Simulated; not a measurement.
Cell and atoms:

```
Cu
1.0
     2.53050    0.00000    0.00000
    -1.26525    2.19148    0.00000
     0.00000    0.00000   14.38957
Cu
6
Cartesian
  0.0000 1.4610 5.1623
  0.0000 1.4610 11.2922
  0.0000 1.4610 1.0325
  1.2653 0.7305 9.2272
  1.2653 0.7305 13.3571
  1.2653 0.7305 3.0974
```

**Describe what this structure looks like.**

The element is copper. The structure has P-3m1 (No. 164) symmetry and a primitive hexagonal lattice. The cell holds six atoms. Cu takes three kinds of site: 2d with nine Cu at 2.53 Å; 2d with twelve Cu in an anticuboctahedral arrangement at 2.53 Å; 2d with twelve Cu in an anticuboctahedral arrangement at 2.53 Å. The contacts within bonding distance build Cu layers parallel to (001).

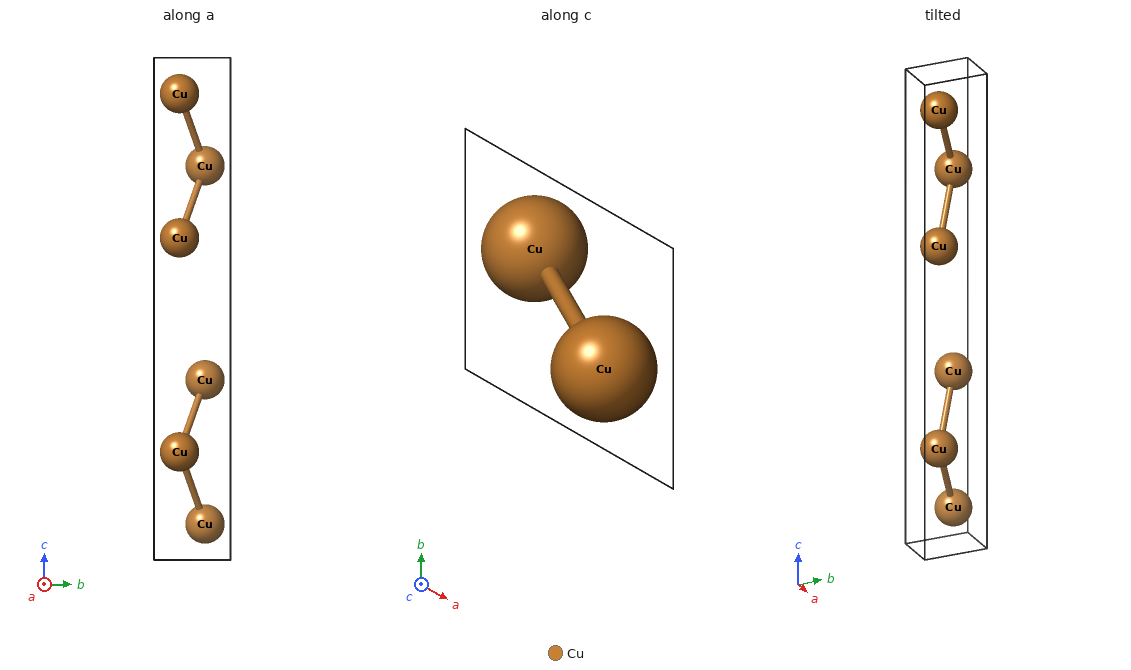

An orthographic ball-and-stick view of the structure, along the a axis, along the c axis and slightly off an axis. The edges of the conventional unit cell are marked. Colours: copper orange.

The model was built from a structure listed in the Materials Project. The crystal was then opened or pressed together across a cut. It went into a calculation with the program.

Cost: the r2SCAN single point behind this (6 atoms in its input) took 2.6 min of wall time on 2 threads of Arm Neoverse V1, with a peak memory of 1.7 GiB. Command: `dft run input.yaml --threads 2 --pin off --max-ram 5120MiB --backend cpu --events-out ev --progress --plain --runs-dir out`. The host was shared with other jobs. The program was a development build.
